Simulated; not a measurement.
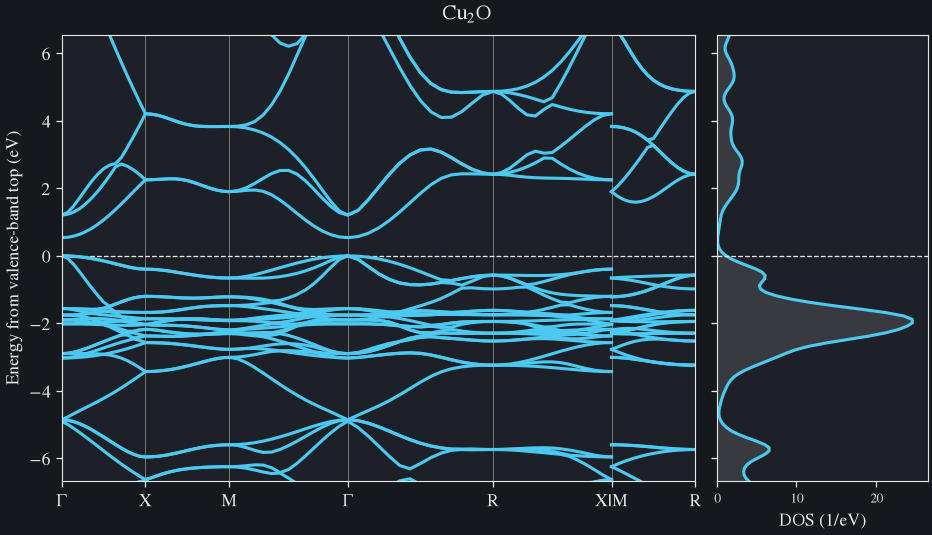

Band structure and density of states of Cu$_{2}$O, space group Pn-3m (No. 224), 6 atoms in the cell (cubic a = 4.260 Å). Level of theory: PBE, built-in PAW earlier set, no spin polarisation, no spin-orbit coupling, 6×6×6 k mesh, 930 eV cutoff. Energies are counted from the top of the valence band. The DOS curve is built from the levels of the k mesh with Gaussians 0.55 eV wide, which also blur the band edges; ripples of that width can come from the mesh.

The bands leave a gap. The gap along this path is 0.54 eV and direct: both edges lie at Γ. Three bands meet at the valence-band top at Γ: it is triply degenerate (spin aside). The top valence band spans 0.7 eV and the lowest conduction band 1.9 eV. The direct gaps are 2.56 eV at M, 2.65 eV at X and 0.54 eV at Γ.

LDA, GGA and most meta-GGA functionals understate gaps. The cell is at 3 GPa in this functional.

Timing: the PBE band structure behind this (6 atoms in its input) needed 40 s on 2 threads of Intel Xeon Platinum 8488C (Sapphire Rapids), with a peak memory of 0.95 GiB. The host was shared, and the program was a development build.
